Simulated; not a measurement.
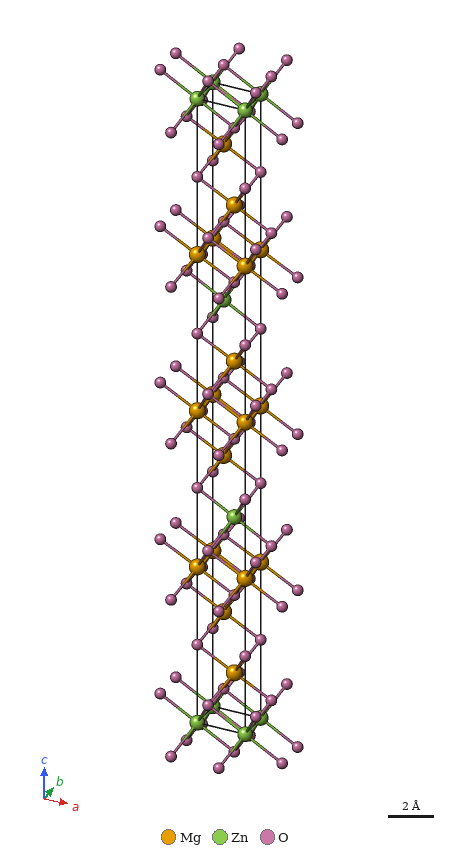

This ball-and-stick model is shown slightly off an axis. Thin lines show the conventional unit cell, with boundary atoms drawn in all their periodic places. Some atoms of the next cells are drawn as well.

Mg3ZnO4, space group R-3m (No. 166), a = 2.986 Å, b = 2.986 Å, c = 29.206 Å, α = 90.00°, β = 90.00°, γ = 120.00°. Starting structure: a structure listed in the Materials Project. Earlier steps of the study may have refined or changed the cell and positions. It was run through an electronic-structure code as a DFT input.

This one geometry was computed with an electronic-structure code (DFT, plane waves, PAW) at four levels of theory: HSE06, PBE, PBE0 and r2SCAN. It was relaxed beforehand with r2SCAN.

> Which level gives the highest pressure at this volume, and what does that say about its equilibrium volume?

Highest: PBE (6.2 GPa), which points to the largest equilibrium volume. Lowest, with the smallest volume: HSE06 (-0.1 GPa), PBE0 (0.0 GPa) and r2SCAN (0.0 GPa). Levels within 0.5 GPa of each other can't be told apart.

> How does the band gap change with the level of theory?

PBE: a gap of 3.39 eV, indirect; r2SCAN: a gap of 4.12 eV, indirect; HSE06: a gap of 5.19 eV, indirect; PBE0: a gap of 5.93 eV, indirect.

> Collect the results in a table.

| level | cutoff (eV) | k-mesh of the run's cell | gap (eV) | pressure (GPa) |
| --- | --- | --- | --- | --- |
| HSE06 | 420 | 6×6×6 | 5.19 | -0.1 |
| PBE | 420 | 10×10×10 | 3.39 | 6.2 |
| PBE0 | 420 | 6×6×6 | 5.93 | 0.0 |
| r2SCAN | 500 | 10×10×10 | 4.12 | 0.0 |

Gaps are taken on the k-mesh, the band path or extra points of each run.

Wall time of the runs with 8 atoms in the input: PBE band structure, 7.5 s; r2SCAN single point, 13 s; HSE06 single point, 2.8 min; PBE0 single point, 2.8 min. They ran on 4 threads of Arm Neoverse V2. Launch command: `dft run input.yaml --threads 4 --pin off --max-ram 6451MiB --backend cpu --events-out ev --progress --plain --runs-dir out`. Each time covers all that its run computed. The hosts were shared with other jobs. The program was a development build.
